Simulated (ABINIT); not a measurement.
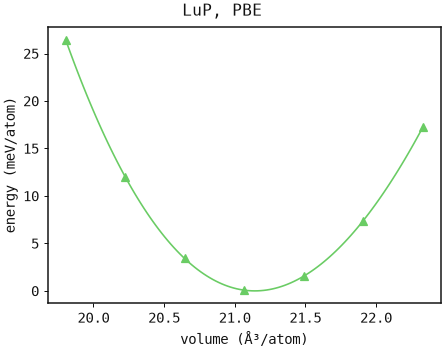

The figure shows the energy against volume for LuP, space group Fm-3m (No. 225).

Starting cell:
```yaml
crystal:
  lattice:
    - [0.00000, 2.76186, 2.76186]
    - [2.76186, 0.00000, 2.76186]
    - [2.76186, 2.76186, 0.00000]
  atoms:
    - { symbol: Lu, position: [0.00000, 0.00000, 0.00000] }
    - { symbol: P, position: [0.50000, 0.50000, 0.50000] }
```

Calculation (ABINIT 10.8.3): plane-wave DFT, no spin polarisation; energies at scaled volumes of the given cell, shape and fractions fixed, counted from the fit's minimum, third-order Birch-Murnaghan fit. Level: PBE.

- k mesh: 8×8×8
- occupations: Fermi–Dirac
- smearing width: 0.05 eV
- potentials: JTH PAW PBE v2.0
- wave cutoff: 625.9 eV
- program settings: ecut fine grid 1224.51 eV

This calculation gives: equilibrium volume 21.14 Å³/atom and bulk modulus 90.1 GPa.

Now P is replaced by Se on all its sites, which gives LuSe in the same structure. Predict the effect.

The equilibrium volume rises from 21.14 to 22.65 Å³/atom (+7.1 %) and the bulk modulus falls from 90.1 to 81.7 GPa (−9.3 %).

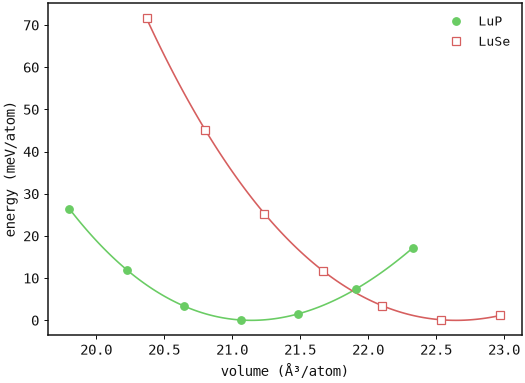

The two results together.

For both, limits of the calculation: pressures at fixed basis lie under the slope of the energies.

V0 and the bulk modulus come from third-order Birch–Murnaghan fits.

Of two timed runs behind this (PBE equation of state; inputs of 2 atoms), the shorter took 7.8 min of wall time and the longer 12 min, on one thread of Arm Neoverse V1 or Intel Xeon Platinum 8488C (Sapphire Rapids). Launch command: `abinit run.abi > log 2>&1`. The hosts were shared, so the times are rough.
